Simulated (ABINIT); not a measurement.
# Rpa calculation, with input and output: BP (part 4 of 4)

BP (F-43m, 2 atoms in the cell); Kohn-Sham DFT of a periodic cell, LDA, PseudoDojo NC SR LDA v0.4 stringent, RPA, no spin polarisation (ABINIT 10.8.3); cutoff 517.02 eV, 6×6×6 k-mesh, fixed occupations. The structure derives from an entry of the Crystallography Open Database. The settings are looser than a standard set-up, so the numbers are not reference values.

Geometry of the input (Å; fractional positions):
```
0.0000  2.2461  2.2461
2.2461  0.0000  2.2461
2.2461  2.2461  0.0000
P  0.7500  0.7500  0.7500
B  0.0000  0.0000  0.0000
```

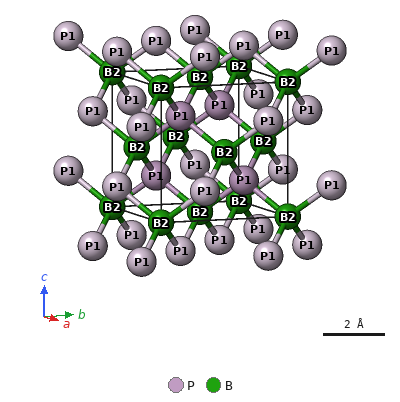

Figure 1. The structure (ball-and-stick view of the cell 4 times as large as that of the calculation, set on its symmetry axes, seen slightly off an axis; neighbours outside the cell are drawn fainter; atoms are numbered from 1 in the order of the input).

## The program's output, continued
```
--------------------------------------------------------------------------------
  Average fulfillment of the sum rule on Im[epsilon] for q-point    4 :     93.59  [%]

--------------------------------------------------------------------------------
  q-point number  5        q = ( 0.166667, 0.166667, 0.000000) [r.l.u.]
--------------------------------------------------------------------------------
  Average fulfillment of the sum rule on Im[epsilon] for q-point    5 :     94.66  [%]

--------------------------------------------------------------------------------
  q-point number  6        q = ( 0.333333, 0.166667, 0.000000) [r.l.u.]
--------------------------------------------------------------------------------
  Average fulfillment of the sum rule on Im[epsilon] for q-point    6 :     94.00  [%]

--------------------------------------------------------------------------------
  q-point number  7        q = ( 0.500000, 0.166667, 0.000000) [r.l.u.]
--------------------------------------------------------------------------------
  Average fulfillment of the sum rule on Im[epsilon] for q-point    7 :     93.58  [%]

--------------------------------------------------------------------------------
  q-point number  8        q = (-0.333333, 0.166667, 0.000000) [r.l.u.]
--------------------------------------------------------------------------------
  Average fulfillment of the sum rule on Im[epsilon] for q-point    8 :     93.66  [%]

--------------------------------------------------------------------------------
  q-point number  9        q = (-0.166667, 0.166667, 0.000000) [r.l.u.]
--------------------------------------------------------------------------------
  Average fulfillment of the sum rule on Im[epsilon] for q-point    9 :     94.22  [%]

--------------------------------------------------------------------------------
  q-point number 10        q = ( 0.333333, 0.333333, 0.000000) [r.l.u.]
--------------------------------------------------------------------------------
  Average fulfillment of the sum rule on Im[epsilon] for q-point   10 :     93.75  [%]

--------------------------------------------------------------------------------
  q-point number 11        q = ( 0.500000, 0.333333, 0.000000) [r.l.u.]
--------------------------------------------------------------------------------
  Average fulfillment of the sum rule on Im[epsilon] for q-point   11 :     93.53  [%]

--------------------------------------------------------------------------------
  q-point number 12        q = (-0.333333, 0.333333, 0.000000) [r.l.u.]
--------------------------------------------------------------------------------
  Average fulfillment of the sum rule on Im[epsilon] for q-point   12 :     93.52  [%]

--------------------------------------------------------------------------------
  q-point number 13        q = ( 0.500000, 0.500000, 0.000000) [r.l.u.]
--------------------------------------------------------------------------------
  Average fulfillment of the sum rule on Im[epsilon] for q-point   13 :     93.51  [%]

--------------------------------------------------------------------------------
  q-point number 14        q = ( 0.500000, 0.333333, 0.166667) [r.l.u.]
--------------------------------------------------------------------------------
  Average fulfillment of the sum rule on Im[epsilon] for q-point   14 :     93.64  [%]

--------------------------------------------------------------------------------
  q-point number 15        q = (-0.333333, 0.333333, 0.166667) [r.l.u.]
--------------------------------------------------------------------------------
  Average fulfillment of the sum rule on Im[epsilon] for q-point   15 :     93.53  [%]

--------------------------------------------------------------------------------
  q-point number 16        q = (-0.333333, 0.500000, 0.166667) [r.l.u.]
--------------------------------------------------------------------------------
  Average fulfillment of the sum rule on Im[epsilon] for q-point   16 :     93.56  [%]

== END DATASET(S) ==============================================================
================================================================================

 -outvars: echo values of variables after computation  --------
            acell      6.0027084861E+00  6.0027084861E+00  6.0027084861E+00 Bohr
           etotal1    -9.9387593293E+00
           etotal3     0.0000000000E+00
           etotal4     0.0000000000E+00
           etotal5     0.0000000000E+00
            fcart1    -0.0000000000E+00 -0.0000000000E+00 -0.0000000000E+00
                      -0.0000000000E+00 -0.0000000000E+00 -0.0000000000E+00
            fcart3     0.0000000000E+00  0.0000000000E+00  0.0000000000E+00
                       0.0000000000E+00  0.0000000000E+00  0.0000000000E+00
            fcart4     0.0000000000E+00  0.0000000000E+00  0.0000000000E+00
                       0.0000000000E+00  0.0000000000E+00  0.0000000000E+00
            fcart5     0.0000000000E+00  0.0000000000E+00  0.0000000000E+00
                       0.0000000000E+00  0.0000000000E+00  0.0000000000E+00
            rprim      0.0000000000E+00  7.0710678120E-01  7.0710678120E-01
                       7.0710678120E-01  0.0000000000E+00  7.0710678120E-01
                       7.0710678120E-01  7.0710678120E-01  0.0000000000E+00
           strten1    -6.2493275016E-06 -6.2493275016E-06 -6.2493275016E-06
                       0.0000000000E+00  0.0000000000E+00  0.0000000000E+00
           strten3     0.0000000000E+00  0.0000000000E+00  0.0000000000E+00
                       0.0000000000E+00  0.0000000000E+00  0.0000000000E+00
           strten4     0.0000000000E+00  0.0000000000E+00  0.0000000000E+00
                       0.0000000000E+00  0.0000000000E+00  0.0000000000E+00
           strten5     0.0000000000E+00  0.0000000000E+00  0.0000000000E+00
                       0.0000000000E+00  0.0000000000E+00  0.0000000000E+00
           xangst      3.3691833578E+00  3.3691833578E+00  3.3691833578E+00
                       0.0000000000E+00  0.0000000000E+00  0.0000000000E+00
             xred      7.5000000000E-01  7.5000000000E-01  7.5000000000E-01
                       0.0000000000E+00  0.0000000000E+00  0.0000000000E+00
 Calculation completed.
```

## Results in brief

| quantity | value |
| --- | --- |
| outcome | converged |
| space group (tolerance 0.01 Å) | F-43m (216) |
| electrons treated | 8 |
| gap on the k-point mesh | 1.22 eV |
| hardware | 1 thread of Intel Xeon (Sapphire Rapids), 64 GiB of memory available, shared host |

Settings noted for this run: diemac set to 1.0; ecut_ha set to 19.0 (from 38). The settings depart from the standard set-up of this series, which can bear on the numbers. Points of doubt noted for this run: cutoff too low for stress; rpa lacks q0 head.
